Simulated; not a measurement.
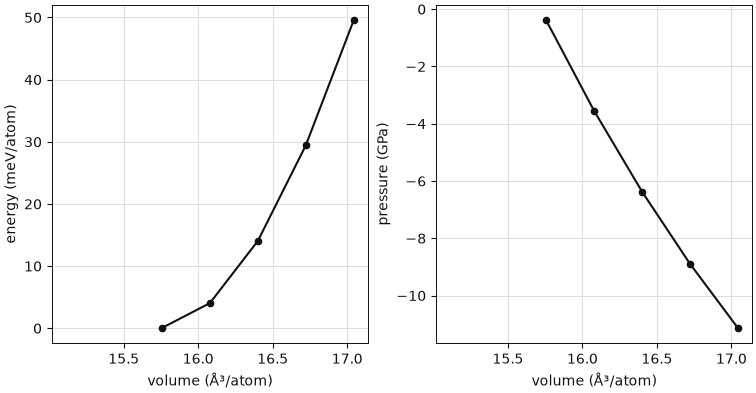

The figure shows the energy and pressure against volume for TiPd, space group Pm-3m (No. 221).

Cell as given: a = 3.180 Å, b = 3.180 Å, c = 3.180 Å, α = 90.00°, β = 90.00°, γ = 90.00°; 2 atoms.

Computed with an electronic-structure code: all-electron LAPW DFT, no spin polarisation; energies at scaled volumes of the given cell, shape and fractions fixed, counted from the fit's minimum, third-order Birch-Murnaghan fit. Level: r2SCAN.

```csv
setting,value
k mesh,8×8×8
occupations,Fermi–Dirac
smearing width,0.05 eV
potentials,"all electron LAPW, scalar relativistic"
program settings,basis error eV/atom 0.001
```

The points at volume 15.11 Å³/atom and 15.44 Å³/atom are left out of the plot. What values does the calculation give there?

| volume (Å³/atom) | energy (meV/atom) | pressure (GPa) |
| --- | --- | --- |
| 15.11 | 12.97 | 7.11 |
| 15.44 | 2.75 | 3.15 |

Run time: a run of the r2SCAN equation of state behind this (2 atoms in its input) took 1.8 min of wall time on one thread of Arm Neoverse V1. The host was shared, and the program was a development build.
